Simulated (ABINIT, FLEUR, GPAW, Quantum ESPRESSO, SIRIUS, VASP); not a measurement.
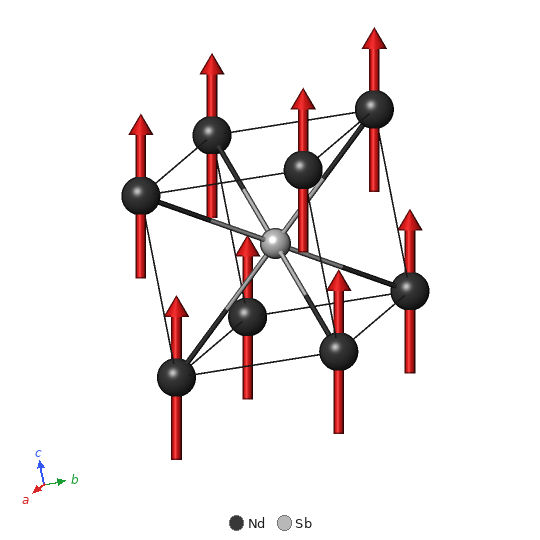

NdSb, rock salt (NaCl type), space group Fm-3m (No. 225), a = 6.338 Å, b = 6.338 Å, c = 6.338 Å, α = 90.00°, β = 90.00°, γ = 90.00°. The run's cell of 2 atoms, with the site moments from VASP (PBE potentials, release 64 Nd, Sb) as arrows (above 0.25 μB; red up, blue down). The cell is a structure as deposited in the Crystallography Open Database.

One fixed geometry in six programs or potential sets. Alike in all runs: functional PBE; k mesh 7 × 7 × 7 on the run's cell of 2 atoms; occupations fermi-dirac, width 0.05 eV; collinear spin, ferromagnetic start; no spin-orbit coupling. All runs are metallic. A dash marks a pressure that wasn't computed or isn't reliable.

| program | pressure (GPa) | net moment (μB per cell of 2) |
| --- | --- | --- |
| SIRIUS (SSSP 1.3.0 PBE efficiency) | ? | ? |
| VASP (PBE potentials, release 64 Nd, Sb) | 2.3 | 3.09 |
| ABINIT (JTH PAW PBE v2.0) | 1.3 | 3.09 |
| FLEUR (all-electron) | - | 3.10 |
| Quantum ESPRESSO (SSSP 1.3 efficiency) | 2.2 | 3.07 |
| GPAW (PAW data 1.2.1) | 1.7 | 3.11 |

**What does SIRIUS (SSSP 1.3.0 PBE efficiency) give?**

A pressure of 1.4 GPa and a moment of 3.10 μB. The other rows span 1.3 to 2.3 GPa and 3.07 to 3.11 μB.

**Is this cell larger or smaller than the equilibrium cell of this functional?**

Smaller: all pressures given are positive (1.3 to 2.3 GPa), so its volume would grow.

Plane-wave pressures hold the error of each finite cutoff. Each run keeps the magnetic state that it reached from a ferromagnetic start.

Notes on single rows: GPAW (PAW data 1.2.1): one-centre terms of the f shell are cut off.

Caveat: semilocal functionals without U treat localised f shells poorly, and where the shell is open runs can settle in different occupations.

Wall time of the runs with 2 atoms in the input: PBE single point in Quantum ESPRESSO, 3.3 min on one thread. They ran on Arm Neoverse V1 or Intel Xeon Platinum 8375C (Ice Lake). The hosts were shared with other jobs. Quantum ESPRESSO was version 7.5.
